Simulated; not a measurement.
# Ta₃₆N₁₇ (charge +2): single-point calculation (part 2 of 2)

Continued. System: Ta₃₆N₁₇ (defect cell, 53 atoms in the cell, total charge +2). Method: DFT PBE, scalar-relativistic, plane waves, PAW, spin-polarised; cutoff 420 eV, 3×3×1 k-mesh, Gaussian smearing of 0.05 eV, collinear spins. The structure derives from a Materials Project entry.

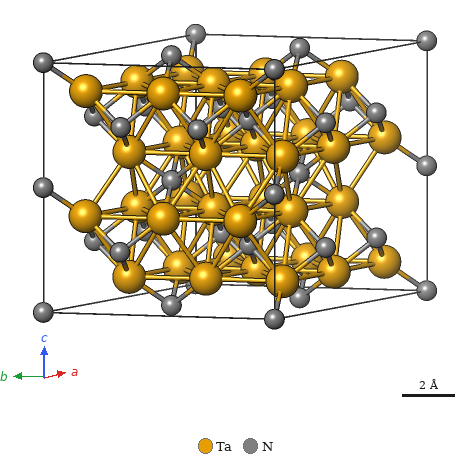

**Figure 1.** The structure as given in the input (ball-and-stick view of the cell of the calculation, seen at an oblique angle). An atom can appear more than once, as a periodic image.

## Output, continued
```
  k-point 1 ↑: bands = ["-48.7494", "-48.7362", "-48.7211", "-48.7203", "-48.7158", "-48.7136", "-48.7112", "-48.7068", "-48.7027", "-48.7012", ... 122 levels left out ..., "-14.8404", "-14.8150", "-14.8052", "-14.7901", "-14.7703", "-14.7666", "-14.7446", "-14.7291", "-14.7257", "-14.6772", "-14.6661", "-14.6356", "2.1966", "2.6431", "2.8745", "2.9911", "3.0364", "3.0394", "3.0426", "3.0835", "3.1081", "3.1821", "3.2558", "3.2689", "3.3783", "3.3872", "3.4637", "3.5030", "3.8159",
      "11.2248", "11.3342", "11.4764", "11.5215", "11.5466", "11.6210", "11.6438", "11.7106", "11.8088", "11.8718", "12.0060", "12.0181", "12.0640", "12.0970", "12.1787", "12.2027", "12.3370", "12.3593", "12.4355", "12.5230", "12.6346", "12.6873", "12.7224", "12.7381", "12.8182", "12.9652", "13.0384", "13.0719", "13.1204", "13.1616", "13.1738", "13.2306", "13.3048", "13.3300", "13.3766", "13.4298", "13.5073", "13.5890", "13.6501", "13.6789",
      "13.7207", "13.8163", "13.8479", "13.8870", "13.9522", "14.0536", "14.0980", "14.1191", "14.1557", "14.1987", "14.2246", "14.3177", "15.1664", "15.5383", "15.7365", "15.8210", "15.8465", "15.9323", "15.9667", "16.1030", "16.2327", "16.3446", "16.3820", "16.4281", "16.4533", "16.5649", "16.6145", "16.6328", "16.6870", "16.7419", "16.7905", "16.8188", "16.8220", "16.9280", "16.9791", "16.9978", "17.0881", "17.1278", "17.1791", "17.2642",
      "17.2809", "17.3765", "17.3980", "17.4944", "17.5255", "17.5756", "17.6219", "17.6593", "17.7165", "17.7591", "17.7780", "17.8307", "17.8543", "17.8908", "17.9240", "17.9806", "18.0497", "18.0877", "18.1893", "18.2124", "18.2545", "18.2786", "18.3055", "18.3513", "18.5261", "18.5321", "18.6464", "18.6698", "18.8276", "18.9270", "19.2033", "19.3559", "19.4241", "19.4989", "19.5972", "19.6334", "19.7047", "19.8525", "19.9575", "19.9812",
      "20.0791", "20.1184", "20.1355", "20.2331", "20.2825", "20.3619", "20.4335", "20.5048", "20.5857", "20.6716", "20.7415", "20.8038", "20.8368", "20.8759", "20.9232", "20.9626", "20.9926", "21.0539", "21.1700", "21.2000", "21.4404", "21.4854", "21.6452", "21.7535", "21.7849", "21.8306", "21.8466", "21.9169", "21.9988", "22.0364", "22.1349", "22.1861", "22.2173", "22.2998", "22.3205", "22.3737", "22.3988", "22.4258", "22.4352", "22.4712",
      "22.4904", "22.5400", "22.6066", "22.6213", "22.7027", "22.7217", "22.8304", "22.8879", "22.8978", "22.9559", "23.0055"]
  k-point 2 ↑: bands = ["-48.7493", "-48.7363", "-48.7211", "-48.7199", "-48.7159", "-48.7136", "-48.7115", "-48.7069", "-48.7025", "-48.7012", ... 122 levels left out ..., "-14.8405", "-14.8148", "-14.8050", "-14.7903", "-14.7702", "-14.7663", "-14.7448", "-14.7297", "-14.7255", "-14.6767", "-14.6666", "-14.6356", "2.1966", "2.6431", "2.8744", "2.9912", "3.0361", "3.0398", "3.0425", "3.0839", "3.1077", "3.1821", "3.2557", "3.2690", "3.3785", "3.3870", "3.4636", "3.5030", "3.8159",
      "11.2250", "11.3338", "11.4763", "11.5214", "11.5470", "11.6213", "11.6437", "11.7105", "11.8088", "11.8715", "12.0061", "12.0181", "12.0645", "12.0968", "12.1787", "12.2028", "12.3372", "12.3593", "12.4354", "12.5227", "12.6346", "12.6876", "12.7223", "12.7383", "12.8180", "12.9653", "13.0383", "13.0719", "13.1202", "13.1617", "13.1738", "13.2310", "13.3047", "13.3302", "13.3764", "13.4293", "13.5074", "13.5889", "13.6498", "13.6787",
      "13.7207", "13.8162", "13.8480", "13.8871", "13.9521", "14.0530", "14.0979", "14.1193", "14.1559", "14.1986", "14.2252", "14.3178", "15.1665", "15.5381", "15.7362", "15.8209", "15.8465", "15.9326", "15.9664", "16.1032", "16.2327", "16.3447", "16.3822", "16.4281", "16.4535", "16.5649", "16.6145", "16.6325", "16.6872", "16.7420", "16.7905", "16.8189", "16.8220", "16.9284", "16.9787", "16.9976", "17.0881", "17.1279", "17.1790", "17.2641",
      "17.2808", "17.3762", "17.3977", "17.4947", "17.5250", "17.5764", "17.6223", "17.6591", "17.7165", "17.7592", "17.7777", "17.8301", "17.8544", "17.8904", "17.9236", "17.9802", "18.0491", "18.0887", "18.1889", "18.2127", "18.2544", "18.2787", "18.3061", "18.3523", "18.5263", "18.5327", "18.6459", "18.6696", "18.8276", "18.9271", "19.2030", "19.3580", "19.4237", "19.4989", "19.5966", "19.6340", "19.7052", "19.8525", "19.9567", "19.9817",
      "20.0787", "20.1182", "20.1357", "20.2322", "20.2817", "20.3617", "20.4345", "20.5042", "20.5862", "20.6724", "20.7419", "20.8039", "20.8369", "20.8753", "20.9231", "20.9630", "20.9926", "21.0539", "21.1704", "21.2000", "21.4413", "21.4849", "21.6460", "21.7529", "21.7855", "21.8313", "21.8473", "21.9166", "21.9994", "22.0363", "22.1348", "22.1869", "22.2179", "22.2989", "22.3206", "22.3730", "22.3983", "22.4259", "22.4355", "22.4702",
      "22.4908", "22.5402", "22.6062", "22.6210", "22.7030", "22.7209", "22.8289", "22.8883", "22.8978", "22.9558", "23.0065"]
  k-point 4 ↓: bands = ["-48.7494", "-48.7360", "-48.7211", "-48.7205", "-48.7158", "-48.7139", "-48.7107", "-48.7067", "-48.7030", "-48.7011", ... 122 levels left out ..., "-14.8404", "-14.8151", "-14.8052", "-14.7901", "-14.7704", "-14.7670", "-14.7442", "-14.7286", "-14.7259", "-14.6777", "-14.6658", "-14.6356", "2.1966", "2.6430", "2.8749", "2.9911", "3.0365", "3.0393", "3.0425", "3.0833", "3.1082", "3.1822", "3.2557", "3.2688", "3.3783", "3.3872", "3.4636", "3.5032", "3.8160",
      "11.2248", "11.3342", "11.4761", "11.5217", "11.5465", "11.6211", "11.6439", "11.7107", "11.8087", "11.8719", "12.0062", "12.0183", "12.0636", "12.0969", "12.1783", "12.2027", "12.3369", "12.3594", "12.4354", "12.5232", "12.6346", "12.6871", "12.7226", "12.7381", "12.8181", "12.9652", "13.0384", "13.0719", "13.1207", "13.1613", "13.1745", "13.2302", "13.3049", "13.3299", "13.3769", "13.4297", "13.5076", "13.5886", "13.6504", "13.6791",
      "13.7206", "13.8164", "13.8476", "13.8866", "13.9521", "14.0540", "14.0978", "14.1193", "14.1557", "14.1986", "14.2245", "14.3176", "15.1664", "15.5384", "15.7368", "15.8210", "15.8464", "15.9323", "15.9671", "16.1031", "16.2326", "16.3446", "16.3820", "16.4273", "16.4536", "16.5650", "16.6142", "16.6329", "16.6868", "16.7414", "16.7906", "16.8190", "16.8222", "16.9281", "16.9797", "16.9976", "17.0883", "17.1274", "17.1787", "17.2641",
      "17.2811", "17.3771", "17.3977", "17.4938", "17.5255", "17.5752", "17.6219", "17.6598", "17.7166", "17.7593", "17.7779", "17.8306", "17.8545", "17.8911", "17.9234", "17.9808", "18.0494", "18.0868", "18.1902", "18.2125", "18.2550", "18.2784", "18.3061", "18.3513", "18.5265", "18.5322", "18.6464", "18.6701", "18.8272", "18.9263", "19.2038", "19.3544", "19.4245", "19.4988", "19.5976", "19.6332", "19.7040", "19.8528", "19.9593", "19.9811",
      "20.0792", "20.1173", "20.1359", "20.2330", "20.2826", "20.3625", "20.4326", "20.5049", "20.5852", "20.6713", "20.7410", "20.8040", "20.8366", "20.8761", "20.9234", "20.9629", "20.9922", "21.0537", "21.1695", "21.2001", "21.4401", "21.4864", "21.6454", "21.7534", "21.7853", "21.8308", "21.8458", "21.9174", "21.9996", "22.0360", "22.1357", "22.1855", "22.2164", "22.3002", "22.3199", "22.3735", "22.3986", "22.4249", "22.4355", "22.4718",
      "22.4900", "22.5410", "22.6076", "22.6218", "22.7022", "22.7226", "22.8312", "22.8874", "22.8992", "22.9565", "23.0039"]
--- Löwdin populations: 53 sites ---
  site symbol       q [e]    m [muB]
     0     Ta     12.6248     0.0000
     1     Ta     12.5349     0.0000
     2     Ta     12.5237     0.0000
     3     Ta     12.5323     0.0000
     4     Ta     12.5265     0.0000
     5     Ta     12.5227     0.0000
     6     Ta     12.6251     0.0000
     7     Ta     12.5349     0.0000
     8     Ta     12.5233     0.0000
     9     Ta     12.5325     0.0000
    10     Ta     12.5267     0.0000
    11     Ta     12.5228     0.0000
    12     Ta     12.5233     0.0000
    13     Ta     12.5326     0.0000
    14     Ta     12.5265     0.0000
    15     Ta     12.5227     0.0000
    16     Ta     12.6250     0.0000
    17     Ta     12.5348     0.0000
    18     Ta     12.5264     0.0000
    19     Ta     12.5228     0.0000
    20     Ta     12.5235     0.0000
    21     Ta     12.5323     0.0000
    22     Ta     12.6250     0.0000
    23     Ta     12.5351     0.0000
    24     Ta     12.6250     0.0000
    25     Ta     12.5349     0.0000
    26     Ta     12.5263     0.0000
    27     Ta     12.5227     0.0000
    28     Ta     12.5235     0.0000
    29     Ta     12.5323     0.0000
    30     Ta     12.5265     0.0000
    31     Ta     12.5229     0.0000
    32     Ta     12.5233     0.0000
    33     Ta     12.5324     0.0000
    34     Ta     12.6254     0.0000
    35     Ta     12.5350     0.0000
    36      N      5.6325    -0.0000
    37      N      5.6525    -0.0000
    38      N      5.6465    -0.0000
    39      N      5.6525    -0.0000
    40      N      5.6466    -0.0000
    41      N      5.6326     0.0000
    42      N      5.6392    -0.0000
    43      N      5.6325     0.0000
    44      N      5.6393    -0.0000
    45      N      5.6325     0.0000
    46      N      5.6394    -0.0000
    47      N      5.5960    -0.0000
    48      N      5.5962    -0.0000
    49      N      5.5959    -0.0000
    50      N      5.5960    -0.0000
    51      N      5.5961    -0.0000
    52      N      5.5959    -0.0000
  spilling = 0.006874 (of n_electrons = 551.000000)
--- Bader charges: 53 sites ---
  site symbol  charge [e]  shift [e]    m [muB]
     0     Ta      0.6588     0.0002     0.0000
     1     Ta      0.9286     0.0000     0.0000
     2     Ta      0.9670     0.0001     0.0000
     3     Ta      0.9385     0.0002     0.0000
     4     Ta      0.9671     0.0001     0.0000
     5     Ta      0.9684     0.0001     0.0000
     6     Ta      0.6591     0.0002     0.0000
     7     Ta      0.9269     0.0001     0.0000
     8     Ta      0.9687     0.0001     0.0000
     9     Ta      0.9389     0.0002     0.0000
    10     Ta      0.9670     0.0001     0.0000
    11     Ta      0.9677     0.0001     0.0000
    12     Ta      0.9686     0.0001     0.0000
    13     Ta      0.9379     0.0002     0.0000
    14     Ta      0.9665     0.0001     0.0000
    15     Ta      0.9690     0.0001     0.0000
    16     Ta      0.6589     0.0002     0.0000
    17     Ta      0.9285     0.0001     0.0000
    18     Ta      0.9678     0.0001     0.0000
    19     Ta      0.9677     0.0001     0.0000
    20     Ta      0.9681     0.0001     0.0000
    21     Ta      0.9388     0.0002     0.0000
    22     Ta      0.6593     0.0002     0.0000
    23     Ta      0.9270     0.0001     0.0000
    24     Ta      0.6584     0.0002     0.0000
    25     Ta      0.9291     0.0000     0.0000
    26     Ta      0.9672     0.0001     0.0000
    27     Ta      0.9692     0.0001     0.0000
    28     Ta      0.9674     0.0001     0.0000
    29     Ta      0.9388     0.0002     0.0000
    30     Ta      0.9665     0.0001     0.0000
    31     Ta      0.9686     0.0001     0.0000
    32     Ta      0.9682     0.0001     0.0000
    33     Ta      0.9394     0.0002     0.0000
    34     Ta      0.6584     0.0002     0.0000
    35     Ta      0.9271     0.0001     0.0000
    36      N     -1.7855     0.0005     0.0000
    37      N     -1.7798     0.0009     0.0000
    38      N     -1.7807     0.0008     0.0000
    39      N     -1.7796     0.0009     0.0000
    40      N     -1.7807     0.0008     0.0000
    41      N     -1.7922     0.0004     0.0000
    42      N     -1.7845     0.0006     0.0000
    43      N     -1.7921     0.0004     0.0000
    44      N     -1.7844     0.0007     0.0000
    45      N     -1.7921     0.0004     0.0000
    46      N     -1.7845     0.0007     0.0000
    47      N     -1.8227     0.0004     0.0000
    48      N     -1.8228     0.0004     0.0000
    49      N     -1.8228     0.0004     0.0000
    50      N     -1.8229     0.0004     0.0000
    51      N     -1.8230     0.0004     0.0000
    52      N     -1.8227     0.0004     0.0000
  estimated error of the sums over rays = 8.5e-4 e
```

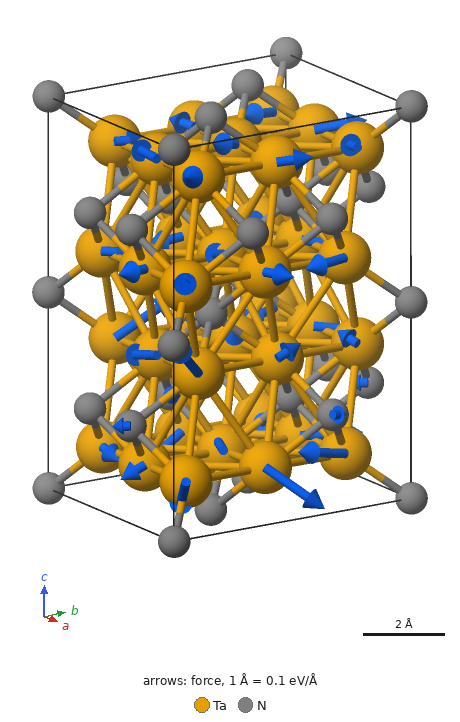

**Figure 2.** Forces on the atoms as blue arrows (ball-and-stick view of the cell of the calculation, seen slightly off an axis); the smallest are left out. The largest act on Ta23, Ta25 (0.19 eV/Å); Ta1, Ta7, Ta35 (0.18 eV/Å); Ta17 (0.18 eV/Å); Ta33 (0.17 eV/Å), among others. Atoms are counted from 1 in the order of the input and aren't labelled in the picture. 

The run was set up as follows.

## Input
```yaml
crystal:
  lattice:
    - [7.944858, 4.586966, 0.0]
    - [-7.944858, 4.586966, 0.0]
    - [0.0, 0.0, 9.878365]
  atoms:
    - { symbol: Ta, position: [0.1099492568, 0.555083221, 0.3750080404], spin: 0.2 }
    - { symbol: Ta, position: [0.1117920736, 0.5559113677, 0.8762084786] }
    - { symbol: Ta, position: [0.4481131907, 0.2233573407, 0.3763563663] }
    - { symbol: Ta, position: [0.4457253999, 0.2228957225, 0.8767748275] }
    - { symbol: Ta, position: [0.7791405001, 0.8914783541, 0.3764184529] }
    - { symbol: Ta, position: [0.7805459337, 0.8909170878, 0.8769063032] }
    - { symbol: Ta, position: [0.1116621854, 0.2232756174, 0.3746560449], spin: 0.2 }
    - { symbol: Ta, position: [0.1107631221, 0.2218225823, 0.8764811196] }
    - { symbol: Ta, position: [0.4416593254, 0.8849461321, 0.3762516275] }
    - { symbol: Ta, position: [0.443867787, 0.8877687525, 0.8766641423] }
    - { symbol: Ta, position: [0.7789262497, 0.5539904483, 0.3763709439] }
    - { symbol: Ta, position: [0.777006156, 0.5528441386, 0.8768973756] }
    - { symbol: Ta, position: [0.1097594094, 0.8913719591, 0.3762079875] }
    - { symbol: Ta, position: [0.1105323529, 0.8896423382, 0.8767954217] }
    - { symbol: Ta, position: [0.441742444, 0.5542525363, 0.3764162638] }
    - { symbol: Ta, position: [0.4425560276, 0.5565471878, 0.8767589857] }
    - { symbol: Ta, position: [0.7778583468, 0.2213183616, 0.3749760815], spin: 0.2 }
    - { symbol: Ta, position: [0.7777820535, 0.2228169589, 0.8762992473] }
    - { symbol: Ta, position: [0.2207161795, 0.1123551599, 0.1237662754] }
    - { symbol: Ta, position: [0.2194340769, 0.1104187955, 0.6231844232] }
    - { symbol: Ta, position: [0.5515917708, 0.7750721714, 0.1238385392] }
    - { symbol: Ta, position: [0.5543832525, 0.7772371102, 0.6233892091] }
    - { symbol: Ta, position: [0.8898752931, 0.4447175204, 0.125455348], spin: 0.2 }
    - { symbol: Ta, position: [0.8883163884, 0.4441801797, 0.6237826778] }
    - { symbol: Ta, position: [0.2217413858, 0.4434840195, 0.1252302681], spin: 0.2 }
    - { symbol: Ta, position: [0.2224262083, 0.4452673204, 0.6239894283] }
    - { symbol: Ta, position: [0.5581103584, 0.112434263, 0.12376994] }
    - { symbol: Ta, position: [0.5575202834, 0.1139932622, 0.6233611364] }
    - { symbol: Ta, position: [0.8898868536, 0.7814721716, 0.1237962303] }
    - { symbol: Ta, position: [0.889548197, 0.7790878715, 0.6234091227] }
    - { symbol: Ta, position: [0.2207790888, 0.7750489734, 0.1236912926] }
    - { symbol: Ta, position: [0.2231760108, 0.7760564192, 0.6233382724] }
    - { symbol: Ta, position: [0.5582050701, 0.4431292131, 0.1239231103] }
    - { symbol: Ta, position: [0.5561481727, 0.4439112942, 0.6234462981] }
    - { symbol: Ta, position: [0.8882831643, 0.1114667869, 0.1255391214], spin: 0.2 }
    - { symbol: Ta, position: [0.8894146106, 0.1112091489, 0.6236739938] }
    - { symbol: "N", position: [3.44294e-05, 0.3334184453, 0.7500717672] }
    - { symbol: "N", position: [0.3332138901, -2.93837e-05, 0.2492683897] }
    - { symbol: "N", position: [0.3333389413, 0.0001367606, 0.748248963] }
    - { symbol: "N", position: [0.6665936595, 0.6666576057, 0.2508557693] }
    - { symbol: "N", position: [0.6667374525, 0.6667173418, 0.7519096012] }
    - { symbol: "N", position: [-0.0001217297, 0.6699857978, 0.2500750335] }
    - { symbol: "N", position: [3.28343e-05, 0.6668784852, 0.7500675596] }
    - { symbol: "N", position: [0.3367624385, 0.3333646566, 0.2500318499] }
    - { symbol: "N", position: [0.3333900448, 0.3333427854, 0.7500953439] }
    - { symbol: "N", position: [0.6630530868, -0.003572214, 0.2501179154] }
    - { symbol: "N", position: [0.6667077548, 2.1792e-05, 0.7500643311] }
    - { symbol: "N", position: [0.0007780945, 0.0021194609, 9.83106e-05] }
    - { symbol: "N", position: [-0.000818312, 0.0013206409, 0.5000105187] }
    - { symbol: "N", position: [0.3312815198, 0.6655045594, -4.83637e-05] }
    - { symbol: "N", position: [0.3320455782, 0.6646174432, 0.5001723508] }
    - { symbol: "N", position: [0.667996375, 0.3324869726, 0.000103681] }
    - { symbol: "N", position: [0.6686691015, 0.3341675086, 0.5001702181] }
magnetization:
  spin_polarized: true
total_charge: 2
basis:
  ecutwfc: 420
  fft_grid_basis: typed
kpoints:
  mp_grid: { grid: [3, 3, 1] }
hamiltonian:
  xc: pbe
  pseudopotentials: { kind: paw }
scf:
  occupations: { method: gaussian, width: 0.05 }
output:
  forces: true
  stress: false
  eigenvalues: true
  bader: true
  write_density: true
  volumetric_format: npy
  populations: true
```

Launch command:
```bash
dft run input.yaml --threads 8 --pin off --max-ram 16384MiB --backend cpu --events-out ev --progress --plain --runs-dir out
```

## Results in brief

| quantity | value |
| --- | --- |
| outcome | converged |
| electrons treated | 551 |
| free energy | −364174.4255 eV |
| Fermi energy | 19.580 eV |
| gap on the k-point mesh | none (metallic) |
| net moment of the cell | 0.00 μB |
| integrated absolute moment | 0.00 μB |
| largest force (length of the vector) | 0.188 eV/Å |
| hardware | 8 threads of Arm Neoverse V2, 24 GiB of memory available, shared host |
| wall time | 4.2 min (CPU time 31 min) |
| peak memory | 8.4 GiB |

## Notes

Warnings of the run: starting moments were lost or changed. The cell is charged and computed with a neutralising background, so its energy and pressure depend on the cell and aren't those of a real crystal. Spin–orbit coupling is left out, which matters for Ta. The k-point mesh may be coarse for a cell of this size, so the results may not be converged.
